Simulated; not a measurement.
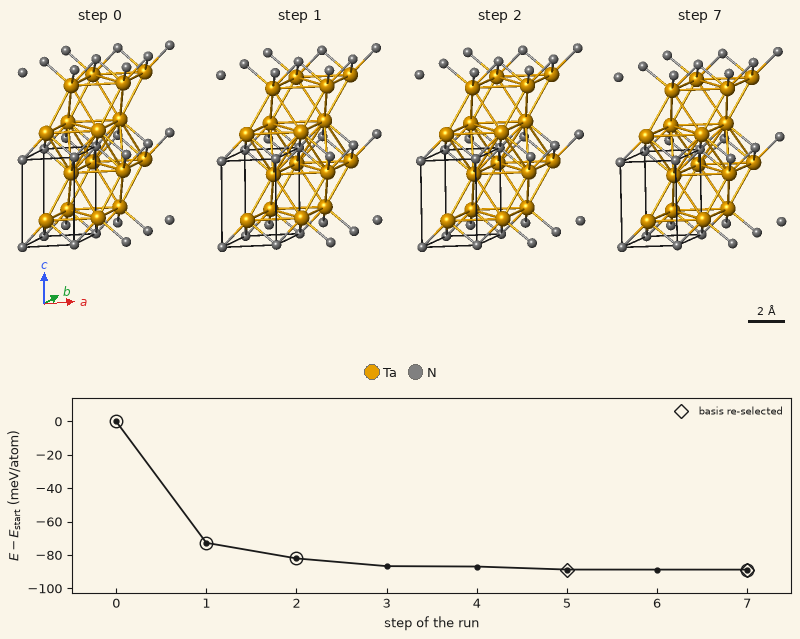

Frames of a relaxation of crystalline Ta2N (set up in P1), marked on the history of the run. A ball-and-stick model of the reduced cell, repeated 2 × 2 × 2 with one cell outlined, seen slightly off an axis. Lengths and directions refer to the drawn axes.

Case: all atoms moved at random, sigma 0.02 Å for each component, cell strained at random, sigma 0.03; relaxed back.

The calculation used DFT PBE, scalar-relativistic, plane waves, PAW. Settings: plane-wave cutoff 420 eV; k-point mesh 12 × 12 × 8; occupations gaussian; smearing width 0.15 eV; no spin polarisation; cell and atoms relaxed; force threshold 0.01 eV/Å; at most 80 steps.

### Describe the path.

The energy falls by 88.7 meV per atom in 5 accepted moves (7 points after the start). The largest force component goes from 0.91 to 0.0041 eV/Å. Pressure: 8.12 GPa at the start and −0.03 GPa at the end. At 2 points the geometry stayed and the basis and grid were re-selected for the new cell (energy shift of 1.8 meV per atom at most each time). The atom that moves furthest relative to the cell is the N atom (0.023 Å along [−3 −1 0]). By element the largest moves are N 0.023 Å, Ta 0.021 Å. The volume changes by +2.0 %, with a 2.915 → 3.106 Å (+6.5 %), b 3.041 → 3.106 Å (+2.1 %), c 5.015 → 4.872 Å (−2.9 %), α 89.8° → 90.0°, β 87.5° → 90.0°, γ 64.0° → 60.0°. Among the contacts that change: Ta–Ta 2.915 → 3.106 Å, Ta–Ta 3.107 → 2.993 Å, Ta–Ta 3.143 → 3.057 Å, N–Ta 2.103 → 2.179 Å. Among the angles between lasting bonds that change: Ta–N–Ta 94.6° → 89.1°, Ta–N–Ta 86.5° → 90.9°, Ta–N–Ta 86.7° → 90.9°. The space group (tolerance 0.01 Å) goes from P1 (No. 1) to P-3m1 (No. 164). The run took 3.5 min on 2 threads of Arm Neoverse V1, on a shared host, peak memory 0.75 GiB. Energy changes below include the shifts from bases selected anew. From step 0 to 1: a Ta atom moves most (0.05 Å), volume +1.3 %, energy −72.7 meV per atom. From step 1 to 2: a Ta atom moves most (0.02 Å), volume +1.4 %, energy −9.3 meV per atom. From step 2 to 7: a Ta atom moves most (0.04 Å), volume −0.7 %, energy −6.7 meV per atom.

```json
{"step": "0", "E − E(0), meV/atom": "0.00", "largest force component, eV/Å": "0.9131", "pressure, GPa": "8.12", "volume, Å³/atom": "13.302", "note": ""}
{"step": "1", "E − E(0), meV/atom": "-72.68", "largest force component, eV/Å": "0.5580", "pressure, GPa": "0.79", "volume, Å³/atom": "13.478", "note": ""}
{"step": "2", "E − E(0), meV/atom": "-82.01", "largest force component, eV/Å": "0.1650", "pressure, GPa": "-2.41", "volume, Å³/atom": "13.662", "note": ""}
{"step": "3", "E − E(0), meV/atom": "-86.63", "largest force component, eV/Å": "0.0466", "pressure, GPa": "1.51", "volume, Å³/atom": "13.486", "note": ""}
{"step": "4", "E − E(0), meV/atom": "-86.87", "largest force component, eV/Å": "0.0035", "pressure, GPa": "-0.03", "volume, Å³/atom": "13.556", "note": ""}
{"step": "5", "E − E(0), meV/atom": "-88.69", "largest force component, eV/Å": "0.0039", "pressure, GPa": "0.12", "volume, Å³/atom": "13.556", "note": "same geometry, new basis"}
{"step": "6", "E − E(0), meV/atom": "-88.71", "largest force component, eV/Å": "0.0044", "pressure, GPa": "-0.03", "volume, Å³/atom": "13.565", "note": ""}
{"step": "7", "E − E(0), meV/atom": "-88.72", "largest force component, eV/Å": "0.0041", "pressure, GPa": "-0.03", "volume, Å³/atom": "13.565", "note": "same geometry, new basis"}
```
